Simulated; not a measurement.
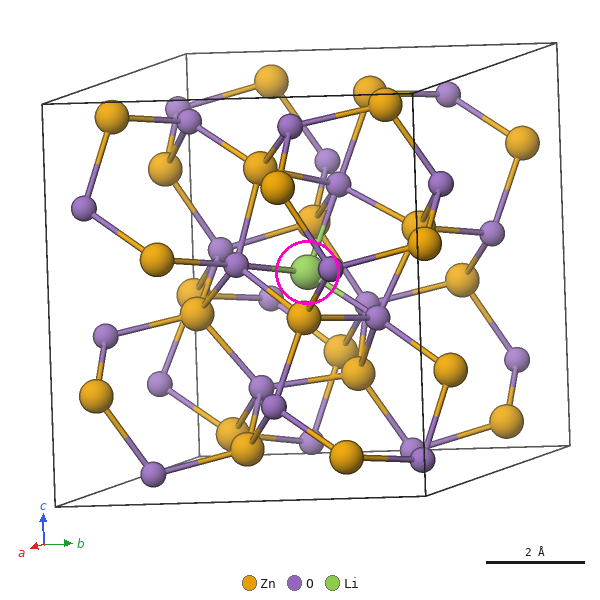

Ball-and-stick drawing of the structure, looking slightly off an axis. Atoms at the boundary of the supercell (the box) are drawn once for each face, edge or corner they touch. The host is ZnO, in a cell of 48 sites, and the cell is neutral. A ring marks the defect's site.

Spot the defect.

Answer. An interstitial lithium atom. It is bonded to three O in a trigonal pyramidal arrangement at about 1.9 Å.

Calculation details: DFT PBE, scalar-relativistic, plane waves, PAW; E_cut = 420 eV, k-points on a 2×2×2 grid, Gaussian smearing of 0.01 eV, collinear spins.

Does a spin moment come with the defect?

Answer. No net moment in this solution.

The atoms were relaxed in the host's cell with the program, DFT PBE, scalar-relativistic, plane waves, PAW.

Cost: the PBE relaxation behind this (49 atoms in its input) took 5.4 min of wall time on 4 threads of Arm Neoverse V1, with a peak memory of 3.3 GiB. The machine was shared, so the time is rough. The program was a development build.
